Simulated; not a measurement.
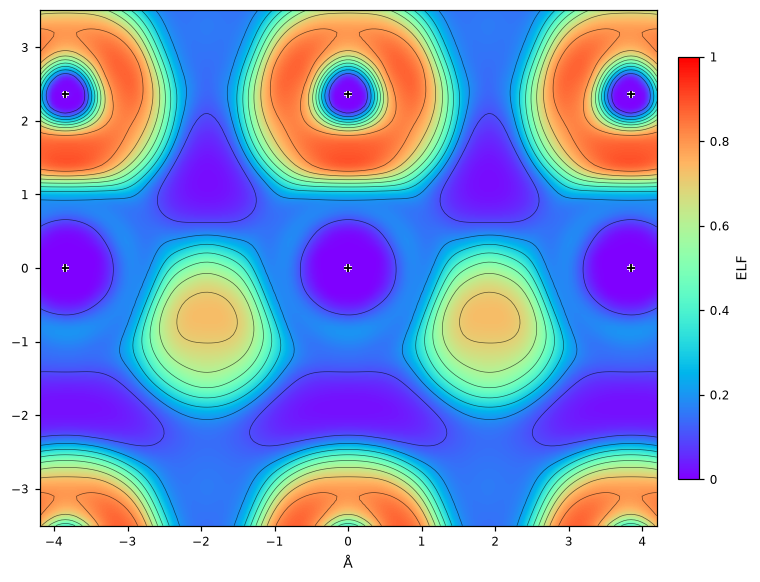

The electron localisation function on a plane through atoms (crosses mark nuclei in the plane).

The calculation used an electronic-structure code, DFT PBE, scalar-relativistic, plane waves, PAW.

Candidates:
A. ZnS, a = 3.84 Å, b = 3.84 Å, c = 6.30 Å, α = 90.00°, β = 90.00°, γ = 120.00°. Space group P6₃mc; a cell that goes back to a database of computed crystals (as listed there, or changed since), not necessarily the ambient phase.
B. Ga$_{16}$NO$_{23}$ (cell charge −1, with a compensating background) (cell with a defect), a = 7.40 Å, b = 7.40 Å, c = 7.40 Å, α = 86.26°, β = 86.26°, γ = 86.26°. 

Q: Which system is this?

A: Candidate A: ZnS on the (010) plane of the conventional cell, which holds Zn and S. Zn–S (2.36 Å): the ELF peaks at about 0.90 in the valence shell of S, 0.9 Å from its nucleus, and is about 0.55 at the midpoint.

Wall times: PBE cell relaxation (4 atoms), 35 s on one thread of Arm Neoverse V2; PBE relaxation (40 atoms), 63 s on 4 threads of Intel Xeon Platinum 8124M (Skylake/Cascade Lake). Each time covers all that its run computed. The hosts were shared with other jobs. The program was a development build.
